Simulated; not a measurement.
Run report: MoSi$_{2}$, geometry relaxation (part 2 of 2)

The same run, continued: MoSi$_{2}$ (6 atoms in the cell); DFT r2SCAN, scalar-relativistic, plane waves, PAW, no spin polarisation; cutoff 500 eV, 12×12×6 k-mesh, Gaussian smearing of 0.1 eV. The structure derives from an entry of the Crystallography Open Database. It belongs to a series of runs on one base structure; here: uniaxial strain along c, a, b and atoms relaxed: +3.0 %.

Geometry of the input (Å; fractional positions):
```
3.1777  0.0000  0.0000
0.0000  3.1777  0.0000
0.0000  0.0000  8.0532
Si 0.0000  0.0000  0.3357
Si 0.5000  0.5000  0.1643
Si 0.5000  0.5000  0.8357
Si 0.0000  0.0000  0.6643
Mo 0.0000  0.0000  0.0000
Mo 0.5000  0.5000  0.5000
```

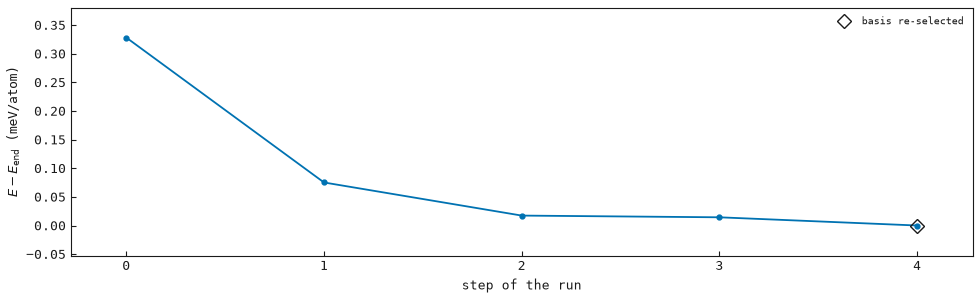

Figure 1. Progress of the relaxation, step by step (the first geometry is step 0 here and step 1 in the log). No atom moves by more than 0.005 Å relative to the cell. Cell: a = b 3.178 → 3.186 Å (+0.2 %), c stays at 8.053 Å. Volume +0.5 %. The space group stays I4/mmm (No. 139). Over 3 geometry steps the energy falls by 0.3 meV per atom. Largest force component: 0.053 eV/Å at the start, 0.0035 eV/Å at the end. The pressure goes from −3.56 to −4.46 GPa. A last SCF at the same geometry on a re-selected plane-wave basis shifts the energy by next to nothing (0.0 meV per atom). (Atoms are counted from 1 in the order of the input.)

```
basis re-selected at this cell: Δ(F+E_penalty+E_count) = -8.577e-5 eV, ΔP = +0.000 GPa vs the last step (what re-selecting the basis moved, of the pressure what is left beyond the Pulay correction that the steps carried, after the strain that the cell walked since its last selection, with what the two solves' SCF thresholds leave and, on support functions, any second-order correction that the steps lacked; it is no measure of the basis error at this ecutwfc). This SCF's stress stands 6.99e-3 GPa from its target on what of the cell is left free (relax.cell.stress_tol is 1.50e-2 GPa) and its largest allowed force component is 3.47e-3 eV/Å (relax.f_tol is 8.00e-3 eV/Å): within both
SCF converged after 5 iterations
Free energy (F): -12494.184277 eV
Harris-Foulkes:  -12494.184277 eV  (|F-HF|=1.82e-12)
Internal energy: -12494.181496 eV  (E = F + TS)
E sigma→0 (E₀):  -12494.182886 eV
Entropy (-TS):   -0.002781 eV (-0.464 meV/atom)
Fermi energy:    15.804559 eV
--- Per-component energies (eV) ---
  E_band       = -133.642923
  E_kinetic    = 1057.569986
  E_local      = -2328.213136  (includes V_loc(G=0)·N_el)
  E_nonlocal   = 379.704994
  E_hartree    = 868.821711
  E_xc         = -570.603175
  E_vxc        = -724.358118  (∫ρ·V_xc dr)
  E_paw        = -8512.182420  (= ΣΔE_a)
  E_vpaw       = -299.057280  (= ΣTr[D̂ρ^β])
  E_aug_tail   = 0.000024  (compensation charges beyond the density's cutoff)
  E_vtau       = 43.067264  (kinetic-family band-sum trace: ∫τ·v_τ [+ j·A + Jᵃ·Aᵃ] dr)
  E_ewald      = -3388.531340
  E_core_change = -0.748139  (= ΣΔE_core)
  E_smearing   = -0.002781  (= −TS)
  E_closure    = -0.000000  (closes the sum)
  Σ components = -12494.184277   (vs F -12494.184277, Δ=0.00e0)
--- Forces (eV/Å), atoms counted from 1 ---
  atom   1  Si     0.00000000     0.00000000     0.00347248
  atom   2  Si    -0.00000000    -0.00000000    -0.00347248
  atom   3  Si     0.00000000     0.00000000     0.00347248
  atom   4  Si    -0.00000000    -0.00000000    -0.00347248
  atom   5  Mo    -0.00000000     0.00000000     0.00000000
  atom   6  Mo    -0.00000000    -0.00000000     0.00000000
  max |Σ_I F_I| component: 1.73e-18 eV/Å
--- Stress (GPa, compression-positive) ---
        0.006986       0.000000      -0.000000
        0.000000       0.006986      -0.000000
       -0.000000      -0.000000     -13.391204
  P = ⅓ Tr σ = -4.4591 GPa (-44.591 kbar)
--- Band table (eV; the first three rows and the last of 112) ---
  k-point 0: bands = ["-46.9637", "-46.9632", "-20.4192", "-20.3969", "-20.2753", "-20.2753", "-20.2739", "-20.2739", "1.6303", "3.4900", "5.0560", "8.9492", "11.7250", "12.1564", "12.5992", "13.1204", "13.1204", "13.5368", "15.0658", "15.0658", "15.3962", "15.3962", "16.1868", "16.2986", "19.2075", "19.2950", "19.5175", "19.5175"]
  k-point 1: bands = ["-46.9636", "-46.9632", "-20.4177", "-20.3984", "-20.2752", "-20.2752", "-20.2740", "-20.2740", "1.7038", "3.2149", "5.4117", "8.5986", "12.0566", "12.1826", "12.5653", "13.1819", "13.1819", "13.5459", "14.5926", "14.5926", "15.9515", "15.9515", "16.1941", "16.2909", "18.6384", "19.0970", "19.0970", "19.3279"]
  k-point 2: bands = ["-46.9635", "-46.9633", "-20.4136", "-20.4025", "-20.2750", "-20.2750", "-20.2743", "-20.2743", "1.9208", "2.7238", "6.1422", "7.8441", "12.2562", "12.4763", "12.7090", "13.3651", "13.3651", "13.5085", "14.0801", "14.0801", "16.2142", "16.2701", "16.7071", "16.7071", "18.0441", "18.3320", "18.3320", "18.3952"]
  k-point 111: bands = ["-46.9210", "-46.9210", "-20.5162", "-20.5162", "-20.5162", "-20.5162", "-20.3380", "-20.3380", "6.3366", "6.3366", "9.1683", "9.1683", "9.1683", "9.1683", "9.4465", "9.4465", "12.7534", "12.7534", "13.3487", "13.3487", "13.3487", "13.3487", "15.9978", "15.9978", "18.3679", "18.3679", "19.6911", "19.6911"]
--- Relaxed structure (4 steps of the walk, 4 accepted, 1 SCFs on fresh bases) ---
  F+E_penalty+E_count = -12494.18427699 eV   max|allowed force component| = 3.472e-3 eV/Å   (the final SCF, on the basis selected at the relaxed cell)
  cell:  # Å, volume = 81.7251 Å³
    - [3.18561059099005, 1.9057882585144155e-98, 2.6549939971815356e-113]
    - [1.9057882585144155e-98, 3.18561059099005, -4.501068035244655e-128]
    - [6.728460014804894e-113, -1.1406901985921639e-127, 8.0532279195]
  atoms:
    - { symbol: Si, position: [7.18992689953228e-36, 3.5511900995803417e-37, 0.3361581192019927] }
    - { symbol: Si, position: [0.5, 0.5, 0.1638418807980074] }
    - { symbol: Si, position: [0.5, 0.5, 0.8361581192019927] }
    - { symbol: Si, position: [1.034530726926355e-36, -1.183730033193447e-37, 0.6638418807980074] }
    - { symbol: Mo, position: [-5.9494764689149826e-36, 6.510515182563959e-37, -1.0097213657584083e-20] }
    - { symbol: Mo, position: [0.5, 0.5, 0.5] }
```

Trajectory as extended XYZ (Å, eV, eV/Å), 5 frames, from step=1 to step=5
```
6
Lattice="3.1777 0.0000 0.0000 0.0000 3.1777 0.0000 0.0000 0.0000 8.0532" Properties=species:S:1:pos:R:3:forces:R:3 step=1 energy=-12494.18231 pressure_GPa=-3.56
Si    0.0000    0.0000    2.7036    0.0000   0.0000   0.0529
Si    1.5889    1.5889    1.3230    0.0000   0.0000  -0.0529
Si    1.5889    1.5889    6.7302    0.0000   0.0000   0.0529
Si    0.0000    0.0000    5.3497    0.0000   0.0000  -0.0529
Mo    0.0000    0.0000    0.0000    0.0000   0.0000   0.0000
Mo    1.5889    1.5889    4.0266    0.0000   0.0000   0.0000
6
Lattice="3.1889 0.0000 0.0000 0.0000 3.1889 0.0000 0.0000 0.0000 8.0532" Properties=species:S:1:pos:R:3:forces:R:3 step=2 energy=-12494.18383 pressure_GPa=-4.89
Si    0.0000    0.0000    2.7063    0.0000   0.0000   0.0215
Si    1.5945    1.5945    1.3203    0.0000   0.0000  -0.0215
Si    1.5945    1.5945    6.7330    0.0000   0.0000   0.0215
Si    0.0000    0.0000    5.3469    0.0000   0.0000  -0.0215
Mo    0.0000    0.0000    0.0000    0.0000   0.0000   0.0000
Mo    1.5945    1.5945    4.0266    0.0000   0.0000   0.0000
6
Lattice="3.1858 0.0000 0.0000 0.0000 3.1858 0.0000 0.0000 0.0000 8.0532" Properties=species:S:1:pos:R:3:forces:R:3 step=3 energy=-12494.18417 pressure_GPa=-4.50
Si    0.0000    0.0000    2.7067    0.0000   0.0000   0.0119
Si    1.5929    1.5929    1.3199    0.0000   0.0000  -0.0119
Si    1.5929    1.5929    6.7333    0.0000   0.0000   0.0119
Si    0.0000    0.0000    5.3465    0.0000   0.0000  -0.0119
Mo    0.0000    0.0000    0.0000    0.0000   0.0000   0.0000
Mo    1.5929    1.5929    4.0266    0.0000   0.0000   0.0000
6
Lattice="3.1856 0.0000 0.0000 0.0000 3.1856 0.0000 0.0000 0.0000 8.0532" Properties=species:S:1:pos:R:3:forces:R:3 step=4 energy=-12494.18419 pressure_GPa=-4.46
Si    0.0000    0.0000    2.7072    0.0000   0.0000   0.0035
Si    1.5928    1.5928    1.3195    0.0000   0.0000  -0.0035
Si    1.5928    1.5928    6.7338    0.0000   0.0000   0.0035
Si    0.0000    0.0000    5.3461    0.0000   0.0000  -0.0035
Mo    0.0000    0.0000    0.0000    0.0000   0.0000   0.0000
Mo    1.5928    1.5928    4.0266    0.0000   0.0000   0.0000
6
Lattice="3.1856 0.0000 0.0000 0.0000 3.1856 0.0000 0.0000 0.0000 8.0532" Properties=species:S:1:pos:R:3:forces:R:3 step=5 energy=-12494.18428 pressure_GPa=-4.46
Si    0.0000    0.0000    2.7072    0.0000   0.0000   0.0035
Si    1.5928    1.5928    1.3195    0.0000   0.0000  -0.0035
Si    1.5928    1.5928    6.7338    0.0000   0.0000   0.0035
Si    0.0000    0.0000    5.3461    0.0000   0.0000  -0.0035
Mo    0.0000    0.0000    0.0000    0.0000   0.0000   0.0000
Mo    1.5928    1.5928    4.0266    0.0000   0.0000   0.0000
```

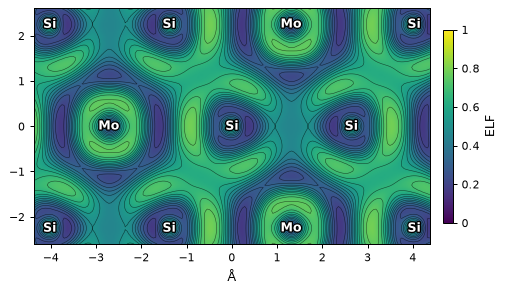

Figure 2. Electron localisation function on the (11̄0) plane of the conventional cell. Atoms in the plane: Si and Mo. Si–Mo (2.61 Å): the ELF is about 0.45 at the midpoint. Si–Mo (2.71 Å): the ELF is about 0.40 at the midpoint. The strong features right at Mo lie inside the PAW spheres (semicore, d or f shells) and say nothing about bonding. The fields are those of the smooth PAW valence density.

Key numbers

| quantity | value |
| --- | --- |
| outcome | converged |
| space group (tolerance 0.01 Å) | I4/mmm (139) |
| electrons treated | 44 |
| free energy | −12494.1843 eV |
| Fermi energy | 15.805 eV |
| gap on the k-point mesh | none (metallic) |
| pressure | −4.46 GPa |
| final volume | 81.73 Å³ |
| largest force (length of the vector) at the end | 0.003 eV/Å |
| final cell | a = 3.186 Å, b = 3.186 Å, c = 8.053 Å, α = 90.00°, β = 90.00°, γ = 90.00° |
| wall time | 2.3 min |
| peak memory | 0.68 GiB |

Hardware: one thread of Arm Neoverse V2. The host was shared, and the program was a development build.
